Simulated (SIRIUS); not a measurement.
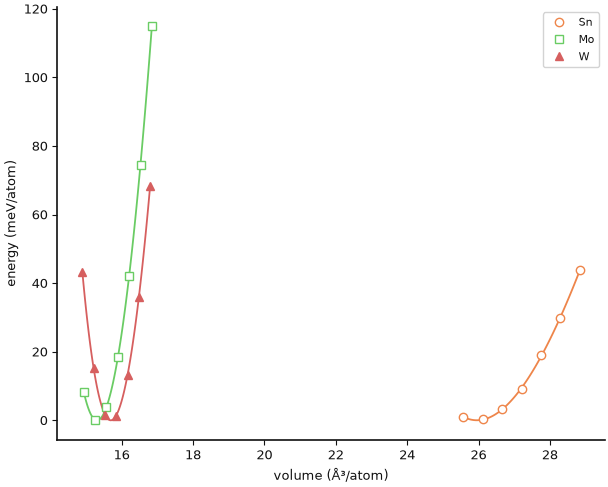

Method: all-electron LAPW DFT, no spin polarisation; energies at scaled volumes of the given cell, shape and fractions fixed, counted from the fit's minimum, third-order Birch-Murnaghan fit (SIRIUS 7.12.0). Level: PBEsol.

```tsv
setting	value
occupations	Fermi–Dirac
smearing width	0.05 eV
potentials	all electron FP LAPW
```

**Figure.** Energy against volume, with one curve for each element, for Mo, Sn and W (all in space group Im-3m (No. 229)).

Settings that differ: Sn: k mesh 10×10×10; Mo: k mesh 12×12×12; W: k mesh 12×12×12.

The fitted equilibrium volumes, smallest first, are Mo 15.309, W 15.694, Sn 25.954 Å³/atom. The fitted bulk moduli, smallest first, are Sn 55.9, Mo 282.0, W 315.4 GPa.

Cost: 3 timed runs behind this (PBEsol equation of state) took 2.2 to 5.1 min of wall time each, on one thread of Arm Neoverse V1 or Arm Neoverse V2. The hosts were shared with other jobs, which can slow a run.
